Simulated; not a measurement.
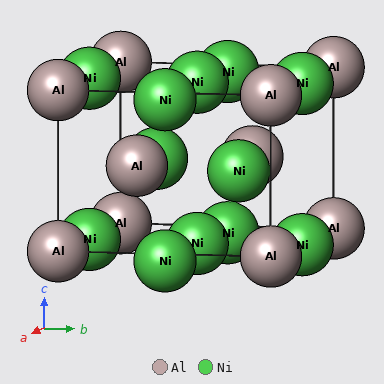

View slightly off an axis, drawn as a spheres-only model. Thin lines show the unit cell, with boundary atoms drawn in all their periodic places.

Al$_{3}$Ni$_{5}$, a = 4.95 Å, b = 4.95 Å, c = 3.72 Å, α = 90.00°, β = 90.00°, γ = 96.53°.

Method used: DFT PBEsol, scalar-relativistic, plane waves, PAW. It ran with a basis cut at 420 eV, the zone sampled with 8×8×10 points, Gaussian smearing of 0.15 eV, no spin polarisation (a spin-restricted run, not always the ground state).

### Metal or not?

No gap: in this calculation bands cross the Fermi level.

### Which way would the volume go on relaxing?

The computed pressure is 2.3 GPa (compressed: it would expand). The stress isn't hydrostatic: its largest component is 3.8 GPa in size.

Its origin is a structure listed in the Materials Project. The cell was then strained or its atoms displaced on purpose. It was the input of a calculation with the program.

At this level of theory the run's own cell isn't at rest (forces up to 1.7 eV/Å), so its distances can differ from those at equilibrium, the more so the softer the solid.

The PBEsol single point behind this (8 atoms in its input) took 58 s of wall time on 2 threads of Intel Xeon Platinum 8488C (Sapphire Rapids), with a peak memory of 1.4 GiB. Command: `dft run input.yaml --threads 2 --pin off --max-ram 5120MiB --backend cpu --events-out ev --progress --plain --runs-dir out`. The host was shared, and the program was a development build.
